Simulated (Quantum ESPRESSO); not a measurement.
**Electronic-structure run, with input and output: PtTe2 (part 2 of 2)**

Continued. System: PtTe2 (P-3m1, 3 atoms in the cell). Method: Kohn-Sham DFT of a periodic cell, LDA, GBRV 1.5 LDA, no spin polarisation (Quantum ESPRESSO 7.5); cutoff 612.26 eV, 8×8×5 k-mesh, fermi-dirac of 0.05 eV. The structure derives from an entry of the Crystallography Open Database.

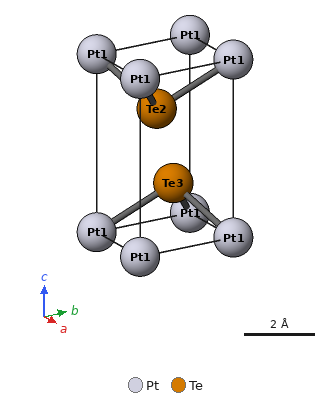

*The structure (ball-and-stick view of the cell of the calculation, seen slightly off an axis; atoms are numbered from 1 in the order of the input).*

### The program's output, continued
```
   -42.6040 -42.6026 -42.4803  -2.8192  -0.1084   4.6902   5.2340   5.3140
     6.5683   6.7554   7.6552   8.9269   9.0274  11.2158  12.0220  12.7454
    15.2802  15.7484  17.7787  18.2617  18.4395

          k = 0.1320 0.2286 0.1628 (  2485 PWs)   bands (ev):

   -42.6040 -42.6026 -42.4803  -2.6595  -0.4548   4.5836   5.2159   5.7839
     6.4607   6.7873   7.7151   9.0923   9.3256  10.4704  12.0911  12.8510
    14.9869  16.1432  17.2159  17.8479  18.9314

          k = 0.1320 0.2286 0.3256 (  2485 PWs)   bands (ev):

   -42.6040 -42.6026 -42.4803  -2.2602  -1.1213   4.6010   5.2077   6.0474
     6.5886   6.7687   7.7911   9.3402  10.0364  10.1653  11.2098  12.6089
    15.1937  16.0873  16.9757  18.2536  18.7060

          k = 0.1320 0.3809 0.0000 (  2486 PWs)   bands (ev):

   -42.6056 -42.6032 -42.4800  -2.2078  -0.4117   5.0484   5.3347   5.6518
     5.8480   6.6988   7.3983   8.2405   8.4342  10.2498  11.7950  12.6609
    14.6322  16.3487  17.5522  18.0665  18.9857

          k = 0.1320 0.3809 0.1628 (  2496 PWs)   bands (ev):

   -42.6056 -42.6032 -42.4800  -2.0920  -0.5355   4.4995   5.2025   5.5352
     6.3176   6.8582   7.4329   8.3998   8.9567  10.4312  11.1357  12.4541
    14.7051  16.4912  17.6489  17.8626  19.3889

          k = 0.1320 0.3809 0.3256 (  2491 PWs)   bands (ev):

   -42.6056 -42.6032 -42.4800  -1.7532  -0.9607   4.3755   4.9290   5.5723
     6.5705   6.9094   7.5205   8.7546   8.9743   9.8452  11.5574  12.6028
    14.7621  16.2486  18.0465  18.6114  19.8243

          k = 0.1320 0.5333 0.0000 (  2496 PWs)   bands (ev):

   -42.6068 -42.6037 -42.4798  -1.4971  -0.8148   4.2401   5.4948   5.9866
     6.3145   6.8437   7.4060   7.8931   7.9826   9.2136  11.2410  12.6543
    14.4923  16.0242  17.5135  18.8432  19.5375

          k = 0.1320 0.5333 0.1628 (  2498 PWs)   bands (ev):

   -42.6068 -42.6037 -42.4798  -1.4778  -0.7494   3.9920   5.2156   5.6971
     6.7337   6.8262   7.4382   7.8807   7.9746   9.9138  11.1799  12.3613
    14.8277  16.1173  17.3224  19.4010  20.0125

          k = 0.1320 0.5333 0.3256 (  2489 PWs)   bands (ev):

   -42.6068 -42.6037 -42.4798  -1.3205  -0.8271   3.8135   4.9392   5.6232
     6.5933   6.9810   7.4424   7.7044   8.2857   9.5997  12.1454  12.8533
    14.8862  15.9068  18.4258  19.0853  19.9302

          k = 0.2639 0.4571 0.0000 (  2494 PWs)   bands (ev):

   -42.6062 -42.6042 -42.4798  -1.5976  -0.6726   4.5418   5.3770   5.4574
     6.1703   6.5757   7.4022   8.2314   8.2543  10.0925  11.1709  11.7032
    14.1203  16.9288  17.3723  19.4163  20.0999

          k = 0.2639 0.4571 0.1628 (  2506 PWs)   bands (ev):

   -42.6062 -42.6042 -42.4798  -1.4999  -0.7390   4.5174   5.0063   5.4672
     6.3350   6.6475   7.4216   7.8882   8.7024   9.3879  11.3304  12.4490
    15.0709  17.0545  17.6225  18.6013  18.9091

          k = 0.2639 0.4571 0.3256 (  2490 PWs)   bands (ev):

   -42.6062 -42.6042 -42.4798  -1.2513  -0.9393   4.4026   4.6470   5.6495
     6.3280   6.7377   7.4369   7.9297   8.4019   8.8397  12.3311  13.3278
    16.0659  16.8894  17.7070  18.6553  19.3308

          k = 0.2639 0.6095 0.0000 (  2512 PWs)   bands (ev):

   -42.6063 -42.6049 -42.4797  -1.1402  -0.9348   4.1099   5.3285   5.4422
     6.4180   6.5848   7.2779   8.5201   8.6336   9.4049  10.8717  11.3111
    13.9324  16.8778  18.7852  18.9383  20.4474

          k = 0.2639 0.6095 0.1628 (  2500 PWs)   bands (ev):

   -42.6063 -42.6049 -42.4797  -1.1017  -0.9202   4.1863   5.1297   5.2759
     6.4881   6.7110   7.2846   8.0296   8.3746   9.1844  11.4227  12.0969
    14.9239  17.1047  18.3290  18.8759  20.1433

          k = 0.2639 0.6095 0.3256 (  2488 PWs)   bands (ev):

   -42.6063 -42.6049 -42.4797  -1.0300  -0.9033   4.2346   4.8497   5.2597
     6.4270   6.8779   7.2732   7.4549   8.2921   8.5682  12.7883  13.3931
    16.1954  17.2672  18.1314  18.4544  19.3301

          k = 0.0000 0.1524-0.1628 (  2479 PWs)   bands (ev):

   -42.6028 -42.6022 -42.4805  -2.9890  -0.4047   4.6300   5.0969   5.3835
     6.9205   6.9378   8.2354   9.5866   9.7277  10.6999  12.3294  13.1845
    15.0058  16.1469  16.5453  17.2835  18.1977

          k = 0.0000 0.1524-0.3256 (  2473 PWs)   bands (ev):

   -42.6028 -42.6022 -42.4806  -2.5778  -1.2036   4.7904   5.1162   6.1656
     6.8639   6.9133   8.4429   9.0773   9.7643  10.9781  11.7792  13.0413
    15.2535  16.1764  16.6012  16.9556  18.1478

          k = 0.0000 0.3048-0.1628 (  2486 PWs)   bands (ev):

   -42.6046 -42.6026 -42.4802  -2.4859  -0.5452   4.7448   5.3726   5.7071
     6.4841   6.7620   7.7462   8.7322   9.0901   9.1092  13.0223  13.1823
    15.2262  16.3476  17.2952  17.4182  18.9195

          k = 0.0000 0.3048-0.3256 (  2488 PWs)   bands (ev):

   -42.6046 -42.6026 -42.4803  -2.0884  -1.1335   4.5721   5.3385   5.7297
     6.7300   6.7701   7.7922   9.1185   9.4313   9.5213  12.2987  12.3384
    14.9699  16.1203  17.7464  18.2703  18.8486

          k = 0.0000 0.4571-0.1628 (  2505 PWs)   bands (ev):

   -42.6065 -42.6031 -42.4799  -1.7570  -0.8167   4.5717   5.5800   5.6209
     6.3826   6.8798   7.5224   8.0306   8.3709   8.4601  12.9791  13.0243
    14.4863  15.6199  17.9300  18.4721  19.3894

          k = 0.0000 0.4571-0.3256 (  2489 PWs)   bands (ev):

   -42.6064 -42.6031 -42.4799  -1.4154  -1.1227   4.2193   5.0955   5.4606
     6.6863   6.9727   7.6153   7.8267   8.7619   9.7158  11.9797  12.6449
    14.9334  15.7309  17.6759  19.4141  19.7713

          k =-0.1320 0.3809-0.1628 (  2496 PWs)   bands (ev):

   -42.6056 -42.6032 -42.4800  -2.0480  -0.6445   4.8828   5.2867   5.5774
     6.2934   6.6530   7.4747   8.1123   8.7813   9.4093  12.0632  13.1136
    15.3211  16.3720  16.8899  18.4459  18.7635

          k =-0.1320 0.3809-0.3256 (  2491 PWs)   bands (ev):

   -42.6056 -42.6032 -42.4800  -1.6832  -1.0684   4.5413   4.9597   5.7076
     6.4799   6.8223   7.5583   8.3331   9.0222   9.6578  11.4816  13.1528
    15.5797  16.0975  17.7643  18.2309  19.2787

          k =-0.1320 0.5333-0.1628 (  2498 PWs)   bands (ev):

   -42.6068 -42.6037 -42.4798  -1.3436  -0.9423   4.2206   5.3748   5.9578
     6.1083   6.8998   7.4238   7.5992   8.2706   9.1566  11.8292  12.6727
    14.9521  16.1002  17.2694  19.3558  19.9029

          k =-0.1320 0.5333-0.3256 (  2489 PWs)   bands (ev):

   -42.6068 -42.6037 -42.4798  -1.1171  -1.0697   3.9584   4.9975   5.7765
     6.2297   6.9879   7.4424   7.5744   8.4816   9.3942  11.8844  13.3738
    15.2745  15.9727  17.8170  19.2534  19.4810

     the Fermi energy is    11.1257 ev

!    total energy              =    -263.96498142 Ry
     estimated scf accuracy    <          1.3E-11 Ry
     smearing contrib. (-TS)   =      -0.00100656 Ry
     internal energy E=F+TS    =    -263.96397486 Ry

     The total energy is F=E-TS. E is the sum of the following terms:
     one-electron contribution =     -96.75222532 Ry
     hartree contribution      =      63.36074773 Ry
     xc contribution           =     -85.80718103 Ry
     ewald contribution        =    -144.76531625 Ry

     convergence has been achieved in  12 iterations

     negative rho (up, down):  1.750E-01 0.000E+00

     Forces acting on atoms (cartesian axes, Ry/au):

     atom    1 type  1   force =     0.00000000    0.00000000    0.00000000
     atom    2 type  2   force =     0.00000000    0.00000000   -0.03197832
     atom    3 type  2   force =     0.00000000    0.00000000    0.03197832

     Total force =     0.045224     Total SCF correction =     0.000003

     Computing stress (Cartesian axis) and pressure

     negative rho (up, down):  1.750E-01 0.000E+00
          total   stress  (Ry/bohr**3)                   (kbar)     P=       32.28
   0.00024699  -0.00000000   0.00000000           36.33       -0.00        0.00
  -0.00000000   0.00024699   0.00000000           -0.00       36.33        0.00
   0.00000000   0.00000000   0.00016430            0.00        0.00       24.17

=------------------------------------------------------------------------------=
   JOB DONE.
=------------------------------------------------------------------------------=
```

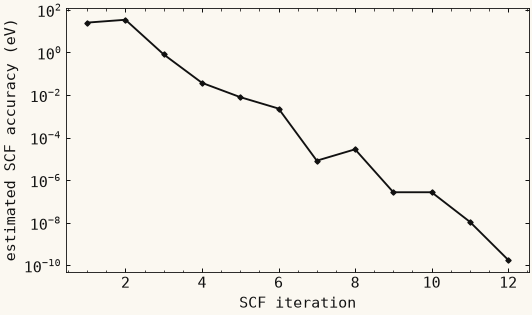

*Convergence of the self-consistent field: estimated SCF accuracy against the iteration.*

The field takes 12 iterations in all.

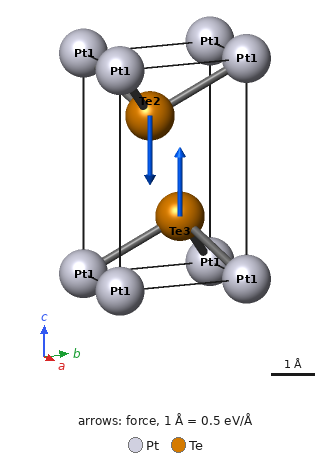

*Forces on the atoms as blue arrows (ball-and-stick view of the cell of the calculation, seen slightly off an axis; atoms are numbered from 1 in the order of the input).*

The largest act on Te2, Te3 (0.82 eV/Å). The geometry is not a stationary point of this energy.

This output came from the following input.

### Input
```
&CONTROL
  calculation = 'scf'
  prefix = 'pwscf'
  outdir = './tmp'
  pseudo_dir = './pseudo'
  tprnfor = .true.
  tstress = .true.
  disk_io = 'low'
/
&SYSTEM
  ibrav = 0
  celldm(1) = 8
  nat = 3
  ntyp = 2
  ecutwfc = 45
  ecutrho = 360
  nbnd = 21
  occupations = 'smearing'
  smearing = 'fd'
  degauss = 0.00367493
/
&ELECTRONS
  conv_thr = 6d-10
  electron_maxstep = 120
  mixing_beta = 0.5
/
ATOMIC_SPECIES
Pt   195.0840 pt_lda_v1.4.uspp.F.UPF
Te   127.6000 te_lda_v1.uspp.F.UPF
CELL_PARAMETERS alat
  0.9472252199687   0.0000000000000   0.0000000000000
 -0.4736126099843   0.8203211036039   0.0000000000000
  0.0000000000000   0.0000000000000   1.2285581967723
ATOMIC_POSITIONS crystal
Pt     0.0000000000    0.0000000000    0.0000000000
Te     0.6666666667    0.3333333333    0.7500000000
Te     0.3333333333    0.6666666667    0.2500000000
K_POINTS automatic
8 8 5 0 0 0
```

### File bands.in
```
&CONTROL
  calculation = 'bands'
  prefix = 'pwscf'
  outdir = './tmp'
  pseudo_dir = './pseudo'
  disk_io = 'low'
  verbosity = 'high'
/
&SYSTEM
  ibrav = 0
  celldm(1) = 8
  nat = 3
  ntyp = 2
  ecutwfc = 45
  ecutrho = 360
  nbnd = 21
  occupations = 'smearing'
  smearing = 'fd'
  degauss = 0.00367493
/
&ELECTRONS
  conv_thr = 1d-08
  electron_maxstep = 120
  mixing_beta = 0.5
  diago_full_acc = .true.
  startingwfc = 'random'
/
ATOMIC_SPECIES
Pt   195.0840 pt_lda_v1.4.uspp.F.UPF
Te   127.6000 te_lda_v1.uspp.F.UPF
CELL_PARAMETERS alat
  0.9472252199687   0.0000000000000   0.0000000000000
 -0.4736126099843   0.8203211036039   0.0000000000000
  0.0000000000000   0.0000000000000   1.2285581967723
ATOMIC_POSITIONS crystal
Pt     0.0000000000    0.0000000000    0.0000000000
Te     0.6666666667    0.3333333333    0.7500000000
Te     0.3333333333    0.6666666667    0.2500000000
K_POINTS crystal
60
 0.0000000000  0.0000000000  0.0000000000 1
 0.0714285714  0.0000000000  0.0000000000 1
 0.1428571429  0.0000000000  0.0000000000 1
 0.2142857143  0.0000000000  0.0000000000 1
 0.2857142857  0.0000000000  0.0000000000 1
 0.3571428571  0.0000000000  0.0000000000 1
 0.4285714286  0.0000000000  0.0000000000 1
 0.5000000000  0.0000000000  0.0000000000 1
 0.4583333333  0.0833333333  0.0000000000 1
 0.4166666667  0.1666666667  0.0000000000 1
 0.3750000000  0.2500000000  0.0000000000 1
 0.3333333333  0.3333333333  0.0000000000 1
 0.2962962963  0.2962962963  0.0000000000 1
 0.2592592593  0.2592592593  0.0000000000 1
 0.2222222222  0.2222222222  0.0000000000 1
 0.1851851852  0.1851851852  0.0000000000 1
 0.1481481481  0.1481481481  0.0000000000 1
 0.1111111111  0.1111111111  0.0000000000 1
 0.0740740741  0.0740740741  0.0000000000 1
 0.0370370370  0.0370370370  0.0000000000 1
 0.0000000000  0.0000000000  0.0000000000 1
 0.0000000000  0.0000000000  0.1000000000 1
 0.0000000000  0.0000000000  0.2000000000 1
 0.0000000000  0.0000000000  0.3000000000 1
 0.0000000000  0.0000000000  0.4000000000 1
 0.0000000000  0.0000000000  0.5000000000 1
 0.0625000000  0.0000000000  0.5000000000 1
 0.1250000000  0.0000000000  0.5000000000 1
 0.1875000000  0.0000000000  0.5000000000 1
 0.2500000000  0.0000000000  0.5000000000 1
 0.3125000000  0.0000000000  0.5000000000 1
 0.3750000000  0.0000000000  0.5000000000 1
 0.4375000000  0.0000000000  0.5000000000 1
 0.5000000000  0.0000000000  0.5000000000 1
 0.4583333333  0.0833333333  0.5000000000 1
 0.4166666667  0.1666666667  0.5000000000 1
 0.3750000000  0.2500000000  0.5000000000 1
 0.3333333333  0.3333333333  0.5000000000 1
 0.3000000000  0.3000000000  0.5000000000 1
 0.2666666667  0.2666666667  0.5000000000 1
 0.2333333333  0.2333333333  0.5000000000 1
 0.2000000000  0.2000000000  0.5000000000 1
 0.1666666667  0.1666666667  0.5000000000 1
 0.1333333333  0.1333333333  0.5000000000 1
 0.1000000000  0.1000000000  0.5000000000 1
 0.0666666667  0.0666666667  0.5000000000 1
 0.0333333333  0.0333333333  0.5000000000 1
 0.0000000000  0.0000000000  0.5000000000 1
 0.5000000000  0.0000000000  0.5000000000 1
 0.5000000000  0.0000000000  0.4000000000 1
 0.5000000000  0.0000000000  0.3000000000 1
 0.5000000000  0.0000000000  0.2000000000 1
 0.5000000000  0.0000000000  0.1000000000 1
 0.5000000000  0.0000000000  0.0000000000 1
 0.3333333333  0.3333333333  0.0000000000 1
 0.3333333333  0.3333333333  0.1000000000 1
 0.3333333333  0.3333333333  0.2000000000 1
 0.3333333333  0.3333333333  0.3000000000 1
 0.3333333333  0.3333333333  0.4000000000 1
 0.3333333333  0.3333333333  0.5000000000 1
```

Launch command:
```bash
OMP_NUM_THREADS=1 mpirun -n 2 pw.x -nk 2 -in pw.in > pw.out
OMP_NUM_THREADS=1 mpirun -n 2 pw.x -nk 2 -in bands.in > bands.out
```

### Key numbers

| quantity | value |
| --- | --- |
| outcome | converged |
| space group (tolerance 0.01 Å) | P-3m1 (164) |
| electrons treated | 28 |
| free energy | −3591.4265 eV |
| Fermi energy of the self-consistent step | 11.126 eV |
| gap on the k-point mesh | none (metallic) |
| pressure | 3.23 GPa |
| largest force (length of the vector) | 0.822 eV/Å |
| hardware | 2 threads of Intel Xeon (Granite Rapids), 64 GiB of memory available, shared host |
| wall time | 40 s (CPU time 78 s) |
| peak memory | 0.34 GiB |

Notes on the run: negative rho. Spin–orbit coupling is left out, which matters for Pt.
